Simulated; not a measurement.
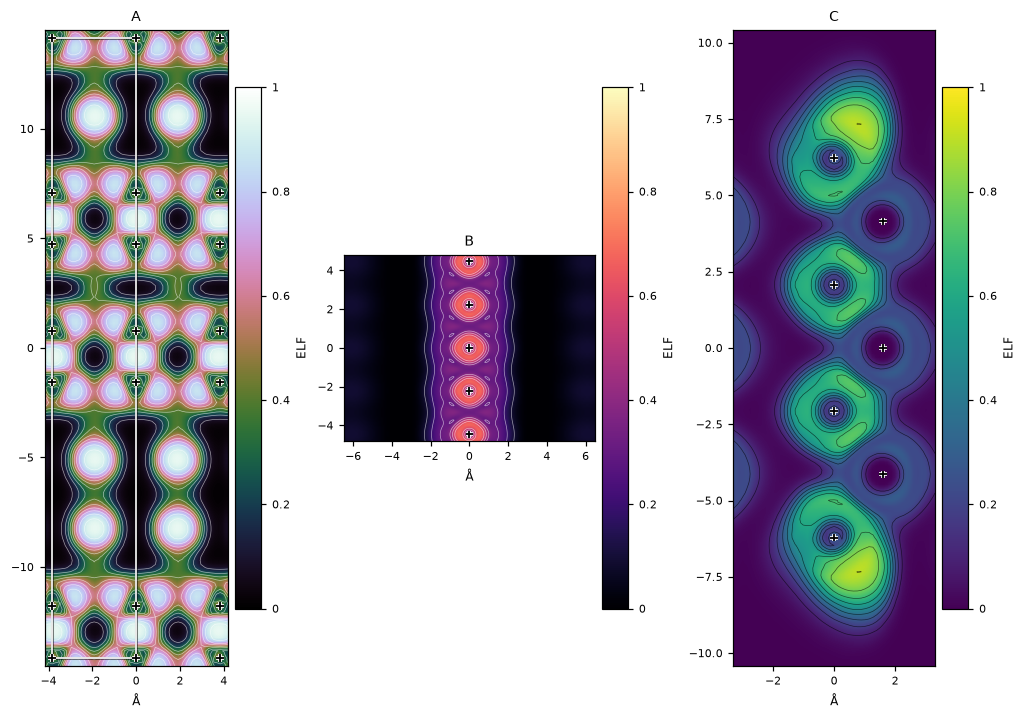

The ELF of 3 systems, each on a plane through atoms (crosses mark nuclei in the plane).

Theory: DFT PBEsol, scalar-relativistic, plane waves, PAW.

System 1: Ir, the (001) plane of the conventional cell. Space group Pmma; a cell that goes back to a database of computed crystals (as listed there, or changed since), not necessarily the ambient phase; spin-polarised.

```cif
data_structure
_symmetry_space_group_name_H-M 'P 1'
_symmetry_Int_Tables_number 1
_cell_length_a 12.2385
_cell_length_b 2.2334
_cell_length_c 7.1930
_cell_angle_alpha 90.000
_cell_angle_beta 90.000
_cell_angle_gamma 90.000
_cell_volume 196.61
loop_
_atom_site_label
_atom_site_type_symbol
_atom_site_fract_x
_atom_site_fract_y
_atom_site_fract_z
_atom_site_occupancy
Ir1 Ir 0.25000 0.00000 0.16399 1
Ir2 Ir 0.75000 0.00000 0.83601 1
```

System 2: Si, the (100) plane of the conventional cell. Space group P-3m1; a generated structure, not necessarily the stable one.

```
Si
1.0
     3.83389    0.00000    0.00000
    -1.91695    3.32025    0.00000
     0.00000    0.00000   28.32444
Si
18
Cartesian
  1.9170 1.1067 23.9922
  1.9170 1.1067 26.3618
  0.0000 0.0000 27.1504
  0.0000 0.0000 1.1740
  0.0000 2.2135 1.9626
  0.0000 2.2135 4.3322
  0.0000 0.0000 5.1216
  0.0000 0.0000 7.4717
  1.9170 1.1067 8.2580
  1.9170 1.1067 10.6084
  0.0000 2.2135 11.3986
  0.0000 2.2135 13.7660
  1.9170 1.1067 14.5585
  1.9170 1.1067 16.9258
  0.0000 2.2135 17.7161
  0.0000 2.2135 20.0665
  0.0000 0.0000 20.8527
  0.0000 0.0000 23.2028
```

System 3: In$_{3}$Ga$_{4}$As$_{7}$ (slab), the (100) plane of the calculation cell, a cut from vacuum to vacuum. Not relaxed (largest force 1.6 eV/Å).

```yaml
crystal:
  lattice:
    - [4.14412, 0.00000, 0.00000]
    - [0.00000, 5.90400, 0.00000]
    - [0.00000, 0.00000, 27.43235]
  atoms:
    - { symbol: Ga, position: [0.50000, 0.00000, 0.27340] }
    - { symbol: As, position: [0.00000, 0.23029, 0.27340] }
    - { symbol: In, position: [0.00000, 0.50000, 0.34893] }
    - { symbol: As, position: [0.50000, 0.76971, 0.34893] }
    - { symbol: Ga, position: [0.50000, 0.00000, 0.42447] }
    - { symbol: As, position: [0.00000, 0.23029, 0.42447] }
    - { symbol: In, position: [0.00000, 0.50000, 0.50000] }
    - { symbol: As, position: [0.50000, 0.76971, 0.50000] }
    - { symbol: Ga, position: [0.50000, 0.00000, 0.57553] }
    - { symbol: As, position: [0.00000, 0.23029, 0.57553] }
    - { symbol: In, position: [0.00000, 0.50000, 0.65107] }
    - { symbol: As, position: [0.50000, 0.76971, 0.65107] }
    - { symbol: Ga, position: [0.50000, 0.00000, 0.72660] }
    - { symbol: As, position: [0.00000, 0.23029, 0.72660] }
```

### Match each panel to its system.

Panel A is system 2, Si: the plane holds Si. Si–Si (2.37 Å): the ELF peaks at about 0.95 between the atoms (a covalent bond). Panel B is system 1, Ir: the plane holds Ir. Ir–Ir (2.23 Å): the ELF is about 0.30 at the midpoint. Panel C is system 3, In$_{3}$Ga$_{4}$As$_{7}$: the plane holds As and In. In–As (2.61 Å): the ELF peaks at about 0.75 between the atoms.

Wall times: PBEsol single point (2 runs, 2 to 14 atoms), 3.5 to 8.4 min each; PBEsol cell relaxation (18 atoms), 16 min. They ran on one thread of Intel Xeon at 2.5 GHz (Skylake/Cascade Lake). Launch command: `dft run input.yaml --threads 1 --pin off --max-ram 2560MiB --backend cpu --events-out ev --progress --plain --runs-dir out`. This isn't a like-for-like benchmark. The hosts were shared, and the program was a development build.
